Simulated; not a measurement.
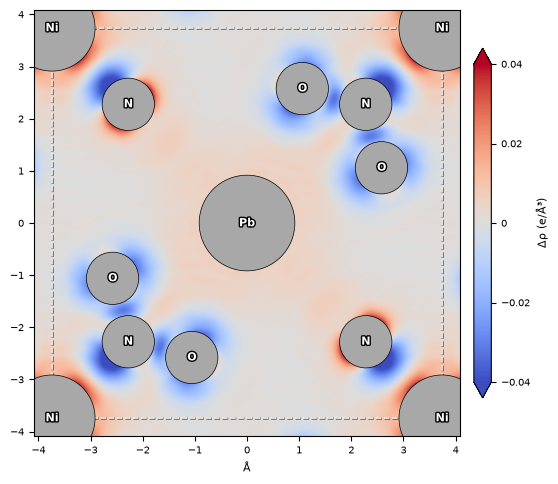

K2NiPbN6O12. Difference of the valence pseudo-densities of two functionals at the same geometry, on the (110) plane of the calculation cell: one of PBE and r2SCAN less the other.

Both computed with an electronic-structure code (plane waves, PAW), on the same k-point mesh. Grey discs cover the atomic cores.

Q: Which was subtracted from which, and what does the map show?

A: It is PBE less r2SCAN. Against r2SCAN, PBE gives more density around Ni (+0.012 e/Å³ on average at 1.0 Å from the nucleus), more density around Pb (+0.005 e/Å³ on average at 1.1 Å from the nucleus), less density around N (−0.006 e/Å³ on average at 0.8 Å from the nucleus), less density around O (−0.010 e/Å³ on average at 0.7 Å from the nucleus) and a change of −0.032 e/Å³ at the midpoint of N–O, +0.005 e/Å³ at the midpoint of Ni–N and +0.005 e/Å³ at the midpoint of Pb–O.

Cost: of two timed runs behind this (inputs of 22 atoms), the shorter took 1.8 min of wall time and the longer 2 min, on one thread of Intel Xeon Platinum 8488C (Sapphire Rapids). The hosts were shared, so the times are rough. The program was a development build.
